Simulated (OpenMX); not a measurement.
# Energy of InP along an even scaling of the cell

System: InP (P6₃mc, 4 atoms in the cell).
Method: Kohn-Sham DFT of a periodic cell, PBE, OpenMX 2013 PBE set, no spin polarisation (OpenMX 3.8.5).

The 7 runs differ only in the geometry, by an even scaling of the cell at fixed fractional positions. The structure derives from a Materials Project entry.

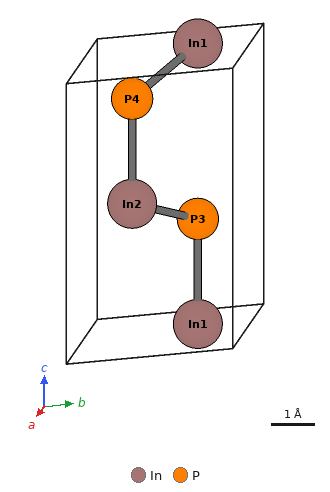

Figure 1. The structure of run 4 (ball-and-stick view of the cell of the calculation, seen slightly off an axis; atoms are numbered from 1 in the order of the input).

**Input of run 4**
```
System.CurrrentDirectory             ./
System.Name                          InP
DATA.PATH                            ./DFT_DATA13
level.of.stdout                      1
level.of.fileout                     0
Species.Number                       2
<Definition.of.Atomic.Species
  In  In7.0-s3p2d2           In_PBE13
  P   P7.0-s2p2d1f1          P_PBE13
Definition.of.Atomic.Species>

Atoms.Number                         4
Atoms.SpeciesAndCoordinates.Unit     FRAC
<Atoms.SpeciesAndCoordinates
    1  In    0.3333333333    0.6666666667    0.0001962500   6.500  6.500
    2  In    0.6666666667    0.3333333333    0.5001962500   6.500  6.500
    3  P     0.3333333333    0.6666666667    0.3748047500   2.500  2.500
    4  P     0.6666666667    0.3333333333    0.8748047500   2.500  2.500
Atoms.SpeciesAndCoordinates>

Atoms.UnitVectors.Unit               Ang
<Atoms.UnitVectors
     4.1681106533    0.0000000000    0.0000000000
    -2.0840553266    3.6096897115    0.0000000000
     0.0000000000    0.0000000000    6.8399900700
Atoms.UnitVectors>

scf.XcType                           GGA-PBE
scf.SpinPolarization                 off
scf.ElectronicTemperature            580.226
scf.energycutoff                     500.0
scf.maxIter                          100
scf.EigenvalueSolver                 band
scf.Kgrid                            7 7 5
scf.Mixing.Type                      rmm-diisk
scf.Init.Mixing.Weight               0.05
scf.Min.Mixing.Weight                0.001
scf.Max.Mixing.Weight                0.3
scf.Mixing.History                   25
scf.Mixing.StartPulay                8
scf.criterion                        1.0e-8
scf.stress.tensor                    on
MD.Type                              nomd
```

Command:
```bash
openmx InP.dat -nt 1 > InP.std
```

Lattice vectors (Å) and fractional positions of run 4:
```
   4.168111    0.000000    0.000000
  -2.084055    3.609690    0.000000
   0.000000    0.000000    6.839990
In  0.333333  0.666667  0.000196
In  0.666667  0.333333  0.500196
P   0.333333  0.666667  0.374805
P   0.666667  0.333333  0.874805
```

Run 2 has the same physical settings and fractional positions; its lattice vectors (Å) are:
```
   4.111778    0.000000    0.000000
  -2.055889    3.560904    0.000000
   0.000000    0.000000    6.747546
```

**Results, with one run withheld**

```tsv
run	volume per atom (Å³)	free energy per atom, from the lowest run given (meV)	gap on the mesh (eV)
1	24.184	65.44	1.19
2	24.699	?	?
3	25.213	24.38	0.92
4	25.728	11.83	0.79
5	26.242	3.86	0.67
6	26.757	0.05	0.55
7	27.272	0.00	0.43
```

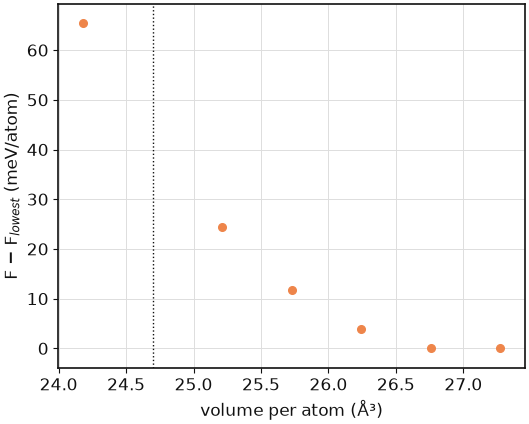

Figure 2. Free energy per atom of the runs given; the dotted line marks run 2.

What should run 2 give?

A cubic polynomial in V^(−2/3) (the Birch–Murnaghan form), fitted to the 6 runs given, misses them by at most 0.02 meV per atom. With x = V^(−2/3) − 0.11434 Å⁻², it reads F = 9.2754 + 5918.7 x + 9.0886e+05 x² + 1.6673e+06 x³ (meV per atom). At run 2 it gives 42.05 meV per atom, and the run itself gives 42.04. The fit has its minimum at 27.021 Å³ per atom, where V d²F/dV² gives 58 GPa. Cell shape and fractional positions are held, so this is the stiffness under even scaling; the relaxed bulk modulus wasn't computed. The gap on the mesh goes, without turning, from 1.19 eV in run 1 to 0.43 eV in run 7; run 2 has 1.05 eV. These are gaps of this functional on this mesh, which can miss the band edges; they aren't the measured gap.

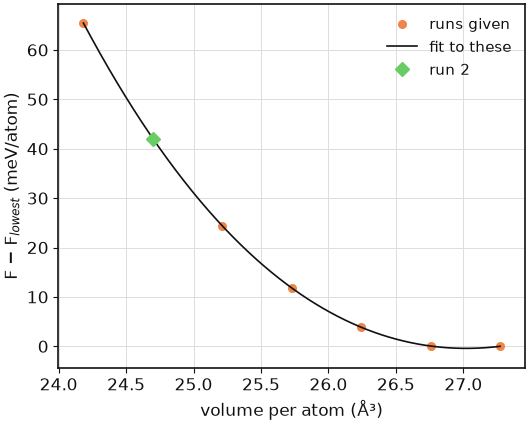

Figure 3. The fit and the withheld run.

**Some lines of the output (run 2)**
```
[...]
  Cell_Volume =    666.702867612689 (Bohr^3)
        Total energy (Hartree) at MD = 1
   kloop=0
   kloop=1
   kloop=122
```

Notes: Points of doubt noted for this run: few d functions beyond semicore. With a small basis of atomic orbitals these values can differ much from converged plane-wave results.

Run times: 7 timed runs behind this (PBE single point; inputs of 4 atoms) took 2 to 2.3 min of wall time each (median 2.1 min), on one thread of Arm Neoverse V2. The hosts were shared with other jobs, which can slow a run.
